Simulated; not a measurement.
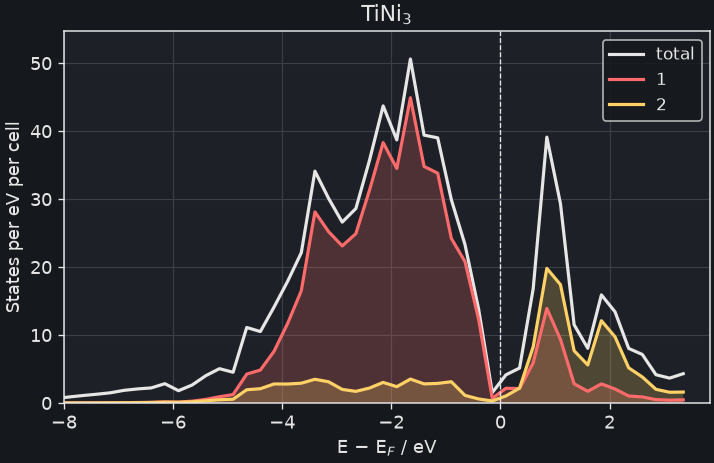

Density of states. Energies are counted from the Fermi level. The partial curves are projected on Löwdin-orthogonalised atomic shells.

System: TiNi$_{3}$, space group P6_3/mmc, 16 atoms in the cell, a database entry, rescaled.

Method: DFT with PBE, PAW plane waves, no spin polarisation, 8×8×4 k mesh, Fermi-Dirac smearing of 0.1 eV.

The numbered curves are projections. Which is which? The candidates: Ni 3d, Ti 3d.

1 is Ni 3d; 2 is Ti 3d.

Metal or insulator, and how many states lie at the Fermi level?

It is a metal. The density of states at the Fermi level isn't well fixed here: it changes fast, and within 0.3 eV it runs from 1.5 to 8.9 per eV and cell.

The run has no spin polarisation, so a magnetic state may lie lower. The atoms aren't at rest in this cell (largest force 0.7 eV/Å), so the relaxed material can differ.

The run behind this (16 atoms in its input) took 2.8 min (wall time) on one thread (processor not recorded). The program was a development build.
